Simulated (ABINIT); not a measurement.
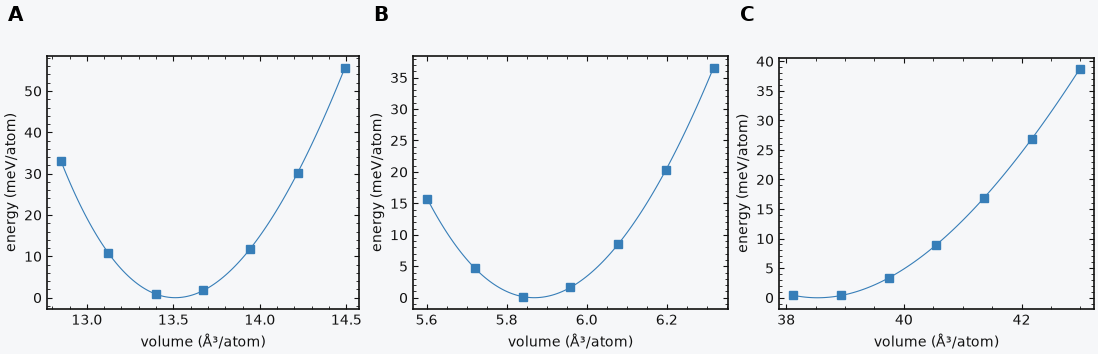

Each panel shows the energy against volume for one of these solids: BN, F-43m (No. 216); I, Fmmm (No. 69); Rh, Fm-3m (No. 225).

Computed with ABINIT 10.8.3: plane-wave DFT, no spin polarisation; energies at scaled volumes of the given cell, shape and fractions fixed, counted from the fit's minimum, third-order Birch-Murnaghan fit. Level: PBEsol.

Which panel belongs to which solid?

Answer. A is Rh (energy from 0.90 meV/atom to 55.68 meV/atom, V0 13.51 Å³/atom, B0 293 GPa); B is BN (energy from 0.17 meV/atom to 36.60 meV/atom, V0 5.869 Å³/atom, B0 385 GPa); C is I (energy from 0.38 meV/atom to 38.63 meV/atom, V0 38.53 Å³/atom, B0 30.2 GPa).

For BN, limits of the calculation: pressures at fixed basis lie under the slope of the energies.

For I, limits of the calculation: pressures at fixed basis lie under the slope of the energies; the atomic fractions, and in a volume scan the shape, are frozen while scaling, which makes layered, chain and framework solids too stiff.

For Rh, limits of the calculation: pressures at fixed basis lie under the slope of the energies.

Timing: 3 timed runs behind this (PBEsol equation of state) took 62 s to 3 min of wall time each, on one thread of Arm Neoverse V1. Launch command: `abinit run.abi > log 2>&1`. The hosts were shared with other jobs, which can slow a run.
